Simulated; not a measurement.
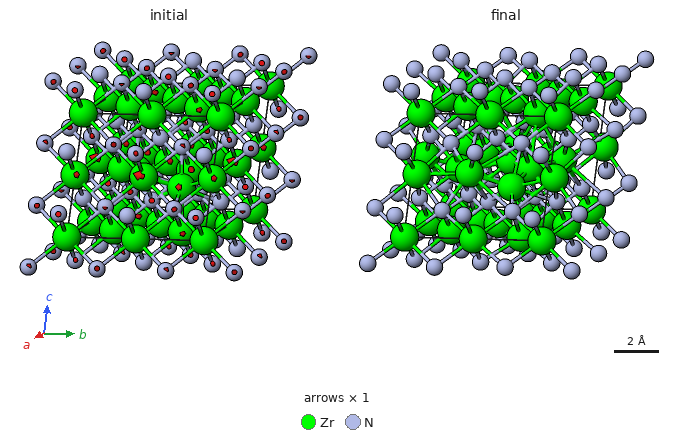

The structure of a defect cell of composition Zr9N8 before (left) and after (right) a relaxation, at one scale. The red arrows give the displacements, at their true length.

Style: ball-and-stick. Shown: the larger cell on standard axes (2 times the calculation's cell) (origin shifted), slightly off an axis.

Case: Zr interstitial, charge +0, atoms relaxed.

Method: DFT PBE, scalar-relativistic, plane waves, PAW.

The input:
```yaml
crystal:
  lattice:
    - [0.0, 4.5945978683, -4.5945978683]
    - [4.5945978683, 4.5945978683, 0.0]
    - [4.5945978683, 0.0, -4.5945978683]
  atoms:
    - { symbol: Zr, position: [0.25, 0.75, 0.25] }
    - { symbol: Zr, position: [0.25, 0.25, 0.25] }
    - { symbol: Zr, position: [0.75, 0.75, 0.25] }
    - { symbol: Zr, position: [0.75, 0.25, 0.25] }
    - { symbol: Zr, position: [0.25, 0.75, 0.75] }
    - { symbol: Zr, position: [0.25, 0.25, 0.75] }
    - { symbol: Zr, position: [0.75, 0.75, 0.75] }
    - { symbol: Zr, position: [0.75, 0.25, 0.75] }
    - { symbol: "N", position: [0.5, 0.5, 0.0] }
    - { symbol: "N", position: [0.5, 0.0, 0.0] }
    - { symbol: "N", position: [1.0, 0.5, 0.0] }
    - { symbol: "N", position: [1.0, 0.0, 0.0] }
    - { symbol: "N", position: [0.5, 0.5, 0.5] }
    - { symbol: "N", position: [0.5, 0.0, 0.5] }
    - { symbol: "N", position: [1.0, 0.5, 0.5] }
    - { symbol: "N", position: [1.0, 0.0, 0.5] }
    - { symbol: Zr, position: [0.8706362128, 0.3913068482, 0.8823413045] }
basis:
  ecutwfc: 420
  xc_grid: 2
kpoints:
  mp_grid: { grid: [4, 4, 4], shift: [0.0, 0.0, 0.0] }
hamiltonian:
  xc: pbe
scf:
  occupations: { method: gaussian, width: 0.1 }
output:
  forces: true
  stress: false
  eigenvalues: true
relax:
  adjacent_minimum: "off"
  f_tol: 0.02
  max_steps: 60
```

Launched with:
```bash
dft run input.yaml --threads 4 --pin off --max-ram 10240MiB --backend cpu --events-out ev --progress --plain --runs-dir out
```

What changed between the two?

Zr7 moves most: 0.58 Å along [1 −2 1]. Largest moves by element: Zr 0.58 Å, N 0.20 Å. The cell doesn't change. Among the contacts that change: Zr4–Zr7 3.249 → 3.987 Å, Zr4–Zr7 (another image) 3.249 → 2.532 Å, Zr7–N11 2.297 → 2.851 Å, Zr4–Zr17 1.954 → 2.414 Å. Among the angles between lasting bonds that change: Zr4–N14–Zr7 90.0° → 70.5°, Zr6–N14–Zr7 90.0° → 70.5°, Zr2–N14–Zr7 180.0° → 161.1°. After 10 accepted moves (12 points after the start) the energy has fallen by 13.988 eV per cell of the calculation. Largest force component: 14 eV/Å at the start, 0.018 eV/Å at the end. The line search rejected the trial steps at points 7, 11 of the run, counted from 0.

Limits of the set-up: the periodic images lie only 6.5 Å apart, so the values are limited by the cell's size.

A run of the PBE relaxation behind this (17 atoms in its input) needed 2.5 min (wall time) on 4 threads of Intel Xeon Platinum 8488C (Sapphire Rapids), with a peak memory of 1.1 GiB. The host was shared, and the program was a development build.
